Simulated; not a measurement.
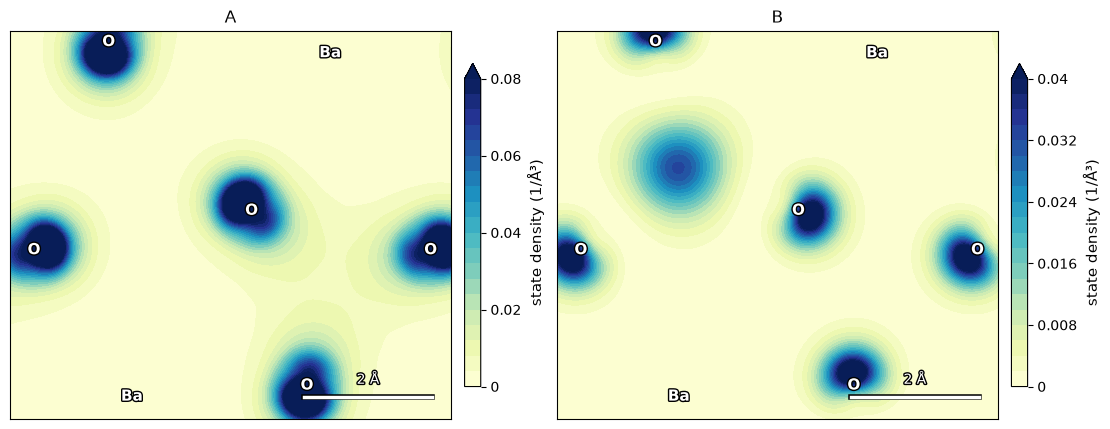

Ba2LaTaO6: densities of the states in two energy windows, on the (001) plane of the conventional cell.

Space group R-3. Spin-orbit coupling, left out here, splits and shifts the levels of such heavy elements, by tenths of an eV up to several eV. The cell comes from a database of computed structures, not from a measurement.

These are results of DFT PBE, scalar-relativistic, plane waves, PAW, not measurements.

Core electrons are frozen (PAW), so the fields are smoothed inside the atomic spheres.

```
CELL_PARAMETERS angstrom
6.20039 0.00000 0.00000
-3.10020 5.36970 0.00000
0.00000 0.00000 14.95010
ATOMIC_POSITIONS crystal
Ba 0.66667 0.33333 0.08101
Ba 0.33333 0.66667 0.41434
Ba 0.00000 0.00000 0.74768
Ba 0.00000 0.00000 0.25232
Ba 0.66667 0.33333 0.58566
Ba 0.33333 0.66667 0.91899
La 0.00000 0.00000 0.00000
La 0.66667 0.33333 0.33333
La 0.33333 0.66667 0.66667
Ta 0.33333 0.66667 0.16667
Ta 0.00000 0.00000 0.50000
Ta 0.66667 0.33333 0.83333
O 0.63430 0.75980 0.08891
O 0.30096 0.09314 0.42224
O 0.96763 0.42647 0.75557
O 0.12551 0.36570 0.08891
O 0.79217 0.69904 0.42224
O 0.45884 0.03237 0.75557
O 0.24020 0.87449 0.08891
O 0.90686 0.20783 0.42224
O 0.57353 0.54116 0.75557
O 0.03237 0.57353 0.24443
O 0.69904 0.90686 0.57776
O 0.36570 0.24020 0.91109
O 0.42647 0.45884 0.24443
O 0.09314 0.79217 0.57776
O 0.75980 0.12551 0.91109
O 0.54116 0.96763 0.24443
O 0.20783 0.30096 0.57776
O 0.87449 0.63429 0.91109
```

The windows, about the valence-band maximum, are −12.89 to −12.42 eV and −3.6 to −2.4 eV. Which panel shows which?

Panel A: −3.6 to −2.4 eV, the lower third of the upper valence band, mainly O 2p (70 %) and Ta 5d (20 %).
Panel B: −12.89 to −12.42 eV, a separate group of bands (semicore or deep states), mainly La 5p (75 %) and O 2s (15 %).
The characters are Löwdin shares on a minimal set of atomic orbitals.

The run took 10 s on 2 threads of Arm Neoverse V2, with other jobs on the host, peak memory 0.64 GiB.
